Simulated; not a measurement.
**A series of single points on Bi2O3**

System: Bi2O3 (P-3m1, 5 atoms in the cell).
Method: DFT PBEsol, scalar-relativistic, plane waves, PAW, no spin polarisation.

The 5 runs differ only in the geometry, by a strain of the cell at fixed fractional positions. Against run 3, the strain is εzz = η. The structure derives from a Materials Project entry.

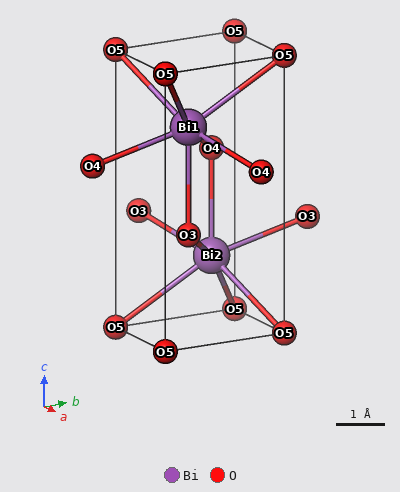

Figure 1. The structure of run 3 (ball-and-stick view of the cell of the calculation, seen slightly off an axis; bonded neighbours outside the cell are drawn too; atoms are numbered from 1 in the order of the input).

### Input of run 3
```yaml
crystal:
  lattice:
    - [3.6608470089, 0.0, 0.0]
    - [-1.8304235044, 3.170386509, 0.0]
    - [0.0, 0.0, 5.9272598622]
  atoms:
    - { symbol: Bi, position: [0.6666666667, 0.3333333333, 0.75648235] }
    - { symbol: Bi, position: [0.3333333333, 0.6666666667, 0.24351765] }
    - { symbol: O, position: [0.6666666667, 0.3333333333, 0.36848129] }
    - { symbol: O, position: [0.3333333333, 0.6666666667, 0.63151871] }
    - { symbol: O, position: [0.0, 0.0, 0.0] }
basis:
  ecutwfc: 420
kpoints:
  mp_grid: { grid: [9, 9, 6] }
hamiltonian:
  xc: pbesol
scf:
  occupations: { method: gaussian, width: 0.05 }
output:
  forces: true
  stress: true
  eigenvalues: true
```

Run 2 differs from it as follows:
```diff
-    - [0.0, 0.0, 5.9272598622]
+    - [0.0, 0.0, 5.7790783656]
```

### Results, with one run withheld

```csv
run,strain parameter η (%),"free energy per atom, from the lowest run given (meV)",pressure (GPa),gap on the mesh (eV)
1,−5.0000,120.85,29.86,1.15
2,−2.5000,?,?,?
3,0.0000,34.11,18.48,0.99
4,2.5000,11.67,13.92,0.94
5,5.0000,0.00,9.96,0.91
```

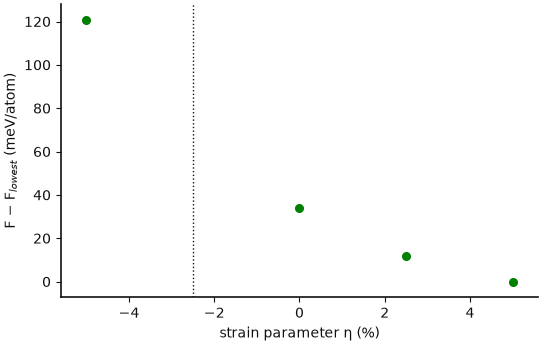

Figure 2. Free energy per atom of the runs given; the dotted line marks run 2.

What should run 2 give?

A quadratic polynomial in the coordinate, fitted to the 4 runs given, misses them by at most 0.69 meV per atom. With x = η − 0.6250, it reads F = 27.504 − 10.756 x + 1.0352 x² (meV per atom). At run 2 it gives 71.23 meV per atom, and the run itself gives 69.56. The fit has no minimum inside this range. The gap on the mesh goes, without turning, from 1.15 eV in run 1 to 0.91 eV in run 5; run 2 has 1.06 eV. These are gaps of this functional on this mesh, which can miss the band edges; they aren't the measured gap.

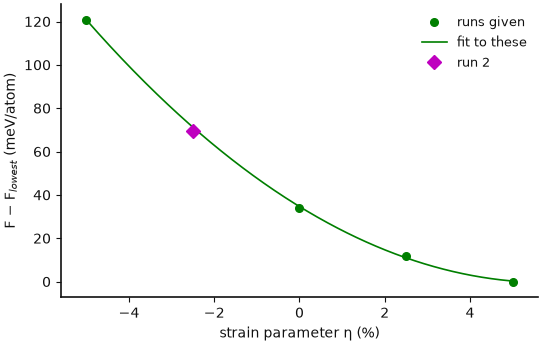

Figure 3. The fit and the withheld run.

### Output, shortened to warnings, some set-up lines, iterations and results (run 2)
```
Basis set: ecut = 420 eV, 1303 PW (Γ), exchange–correlation on 50×50×80 points (8 copies of the dense FFT grid, shifted against one another)
Symmetry: 12 space group operations
k-points: 62 of 486
Initial density: superposition of atomic densities (neutral atoms: chi_scale 0, normalization atom), corrected by the library's trained network
[...]
SCF iter   1: F=—  HF=-26164.232119 eV  |F-HF|=—  |Δ(HF+E_count)|=         —  Δρ=1.56e-2  dr2=1.32e-1  ethr=1.77e-3  ⟨swp⟩=6.7  Hψ=8263  notcnv=0
SCF iter   2: F=—  HF=-26164.202426 eV  |F-HF|=—  |Δ(HF+E_count)|=   2.97e-2  Δρ=4.27e-3  dr2=7.03e-3  ethr=2.74e-4  ⟨swp⟩=2.0  Hψ=3114  notcnv=0  defer=62
SCF iter   3: F=—  HF=-26164.200897 eV  |F-HF|=—  |Δ(HF+E_count)|=   1.53e-3  Δρ=1.63e-3  dr2=9.30e-4  ethr=1.46e-5  ⟨swp⟩=2.0  Hψ=2646  notcnv=0
SCF iter   4: F=—  HF=-26164.200875 eV  |F-HF|=—  |Δ(HF+E_count)|=   2.17e-5  Δρ=1.13e-3  dr2=7.45e-4  ethr=1.94e-6  ⟨swp⟩=2.2  Hψ=2723  notcnv=0
SCF iter   5: F=—  HF=-26164.200762 eV  |F-HF|=—  |Δ(HF+E_count)|=   1.13e-4  Δρ=1.75e-4  dr2=1.28e-5  ethr=1.55e-6  ⟨swp⟩=2.0  Hψ=2285  notcnv=0
SCF iter   6: F=—  HF=-26164.200743 eV  |F-HF|=—  |Δ(HF+E_count)|=   1.95e-5  Δρ=3.53e-5  dr2=5.87e-7  ethr=2.67e-8  ⟨swp⟩=2.1  Hψ=2568  notcnv=0
SCF iter   7: F=-26164.200743 eV  HF=-26164.200743 eV  |F-HF|=1.15e-8  |Δ(HF+E_count)|=   1.08e-7  Δρ=6.55e-6  dr2=2.75e-8  ethr=2.08e-10  ⟨swp⟩=6.0  Hψ=8252  notcnv=0
SCF 1 converged in 7 iterations: F = -26164.200743 eV  dr2 = 2.75e-8
SCF converged after 7 iterations
Free energy (F): -26164.200743 eV
Harris-Foulkes:  -26164.200743 eV  (|F-HF|=1.15e-8)
Internal energy: -26164.200743 eV  (E = F + TS)
E sigma→0 (E₀):  -26164.200743 eV
Fermi energy:    14.361530 eV
--- Per-component energies (eV) ---
  E_band       = -8.324896
  E_kinetic    = 1139.852229
  E_local      = -3254.515603  (includes V_loc(G=0)·N_el)
  E_nonlocal   = 1280.202731
  E_hartree    = 1043.121757
  E_xc         = -527.337571
  E_vxc        = -579.033889  (∫ρ·V_xc dr)
  E_paw        = -21475.107589  (= ΣΔE_a)
  E_vpaw       = -681.081806  (= ΣTr[D̂ρ^β])
  E_aug_tail   = 0.006449  (compensation charges beyond the density's cutoff)
  E_ewald      = -4370.708513
  E_core_change = 0.285368  (= ΣΔE_core)
  E_smearing   = -0.000000  (= −TS)
  E_closure    = -0.000000  (closes the sum)
  Σ components = -26164.200743   (vs F -26164.200743, Δ=0.00e0)
--- Forces (eV/Å), atoms counted from 1 ---
  atom   1  Bi    -0.00000000     0.00000000     1.16959216
  atom   2  Bi     0.00000000    -0.00000000    -1.16959216
  atom   3  O      0.00000000     0.00000000     0.21751603
  atom   4  O      0.00000000    -0.00000000    -0.21751603
  atom   5  O      0.00000000    -0.00000000    -0.00000000
  max |Σ_I F_I| component: 2.50e-16 eV/Å
--- Stress (GPa, compression-positive) ---
       25.645245      -0.000000      -0.000000
       -0.000000      25.645245      -0.000000
       -0.000000      -0.000000      19.957948
  P = ⅓ Tr σ = 23.7495 GPa (237.495 kbar)
```

Notes: Spin–orbit coupling is left out, which matters for Bi.

Time and hardware: 5 timed runs behind this (PBEsol single point; inputs of 5 atoms) needed 6.2 to 7.5 s of wall time each (median 6.7 s), on one thread (processor not recorded). The program was a development build.
